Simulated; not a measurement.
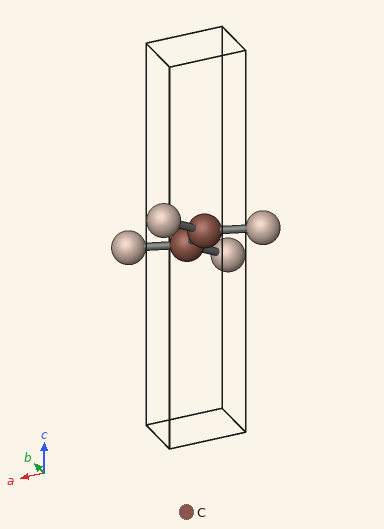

The crystal in a ball-and-stick representation, seen from a general direction. The wireframe shows the simulation cell. Bonded neighbours in the next cells are drawn too, in fainter colours. Cell: a = 2.490 Å, b = 2.490 Å, c = 9.408 Å, α = 90.00°, β = 90.00°, γ = 120.00°.

- The element is carbon.
- The cell holds two atoms.
- The C atoms are each bonded to three C in a trigonal planar arrangement at about 1.4 Å.
- The contacts within bonding distance build C layers parallel to (001).

Provenance: a structure listed in the Materials Project. The cell was then strained or its atoms displaced on purpose. It was run through an electronic-structure code as a DFT input.

Run time: the r2SCAN single point behind this (2 atoms in its input) needed 14 s (wall time) on one thread (processor not recorded). The program was a development build.
